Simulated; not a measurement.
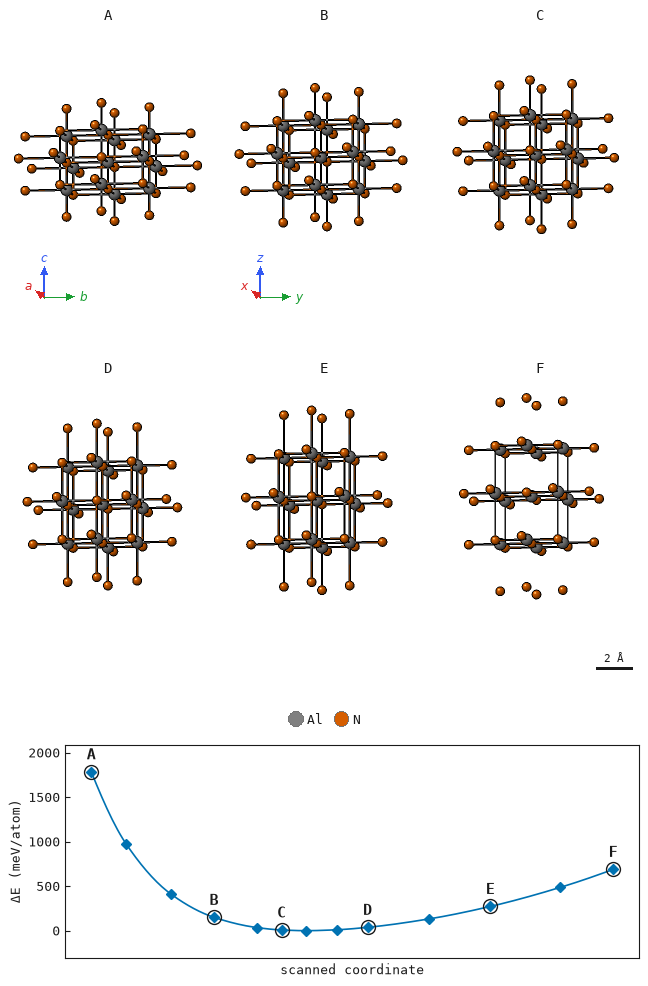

Frames of a one-coordinate scan of a crystal of AlN (Fm-3m). x, y and z are the Cartesian axes of the input. The picture is a ball-and-stick view of the conventional cell (4 times the calculation's cell), seen along the a axis, with a slight tilt. Lengths and directions refer to the drawn axes.

These are results of DFT PBEsol, scalar-relativistic, plane waves, PAW, not measurements. Set-up: plane-wave cutoff 420 eV; k-point mesh 10 × 10 × 10; occupations gaussian; smearing width 0.05 eV; no spin polarisation. Energies (free energies at the smearing named) are counted from the cell as listed in its source, which wasn't relaxed.

**What is being scanned?**

The ratio of the cell's length along z to its lengths across, counted as 1 for the reference, is changed at fixed volume (a tetragonal or Bain path), with the atoms kept at their fractional coordinates. In the frames the relative ratio is 0.65 (A), 0.85 (B), 0.96 (C), 1.10 (D), 1.30 (E), 1.50 (F). Of the computed points the lowest is at the relative ratio 1.00, 0 meV/atom. The unrelaxed reference is under a pressure of −4.5 GPa. The distortion takes the space group from Fm-3m to I4/mmm. At the relative ratio 1.50 the cell of the drawing goes a 4.069 → 3.555 Å, b 4.069 → 3.555 Å, c 4.069 → 5.332 Å.

Cost: 13 of the runs behind this (PBEsol single point; inputs of 2 atoms) took 0.82 to 5.2 s of wall time each (median 1.3 s), on one thread of Intel Xeon Platinum 8259CL (Skylake/Cascade Lake). Launch command: `dft run input.yaml --threads 1 --pin off --max-ram 2560MiB --backend cpu --events-out ev --progress --plain --runs-dir out`. The hosts were shared, so the times are rough. The program was a development build.
